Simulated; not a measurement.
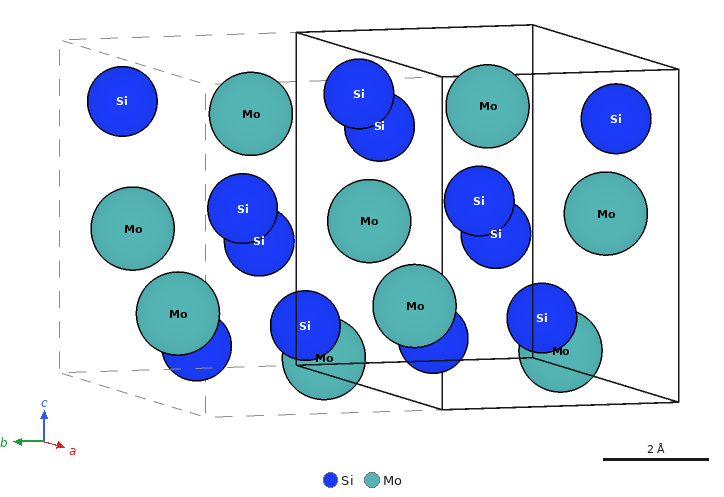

The crystal in a spheres-only representation, seen from a general direction. Solid lines give the conventional unit cell, repeated here 1×2×1 times. Cell: a = 4.584 Å, b = 4.584 Å, c = 6.577 Å, α = 90.00°, β = 90.00°, γ = 120.00°.

The structure is one of Si2Mo. The atoms follow space group P6_222 (No. 180); the Bravais lattice is primitive hexagonal. Counting shared atoms by their share gives 6 Si, 3 Mo, or 9 atoms.

The cell started as a structure listed in the Materials Project. This is the structure after a relaxation with DFT r2SCAN, scalar-relativistic, plane waves, PAW.

Timing: a run of the r2SCAN cell relaxation behind this (9 atoms in its input) took 2.6 min of wall time on 2 threads of Arm Neoverse V1, with a peak memory of 0.81 GiB. The host was shared with other jobs. The program was a development build.
